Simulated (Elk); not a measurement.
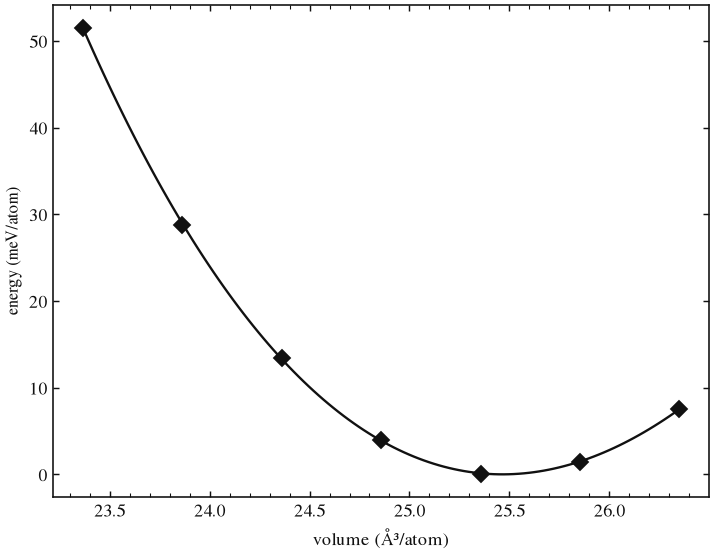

The plot gives the computed energy against volume.

Calculation (Elk 11.2.3 (patched build)): all-electron LAPW DFT, no spin polarisation; energies at scaled volumes of the given cell, shape and fractions fixed, counted from the fit's minimum, third-order Birch-Murnaghan fit. Level: PBE.

### For which of these solids was it computed?
A. Mo, Im-3m (No. 229)
B. KI, Pm-3m (No. 221)
C. TaC, Fm-3m (No. 225)
D. HfSeS, P3m1 (No. 156)

D, HfSeS: energy from 0.04 meV/atom to 51.53 meV/atom, V0 25.46 Å³/atom, B0 82.7 GPa. The others give: TaC, energy from 0.00 meV/atom to 79.45 meV/atom, V0 11.21 Å³/atom, B0 322 GPa; Mo, energy from 0.64 meV/atom to 52.37 meV/atom, V0 15.78 Å³/atom, B0 262 GPa; KI, energy from 0.03 meV/atom to 16.49 meV/atom, V0 40.93 Å³/atom, B0 12.4 GPa.

For HfSeS, limits of the calculation: basis light for moduli; the atomic fractions, and in a volume scan the shape, are frozen while scaling, which makes layered, chain and framework solids too stiff.

Wall times: PBE single point (3 runs), 2 to 16 min each; PBE equation of state (2 atoms), 3.3 min. They ran on 4 threads of various Arm Neoverse and Intel Xeon processors. Launch command: `OMP_NUM_THREADS=4 elk`. Each time covers all that its run computed. The hosts were shared with other jobs.
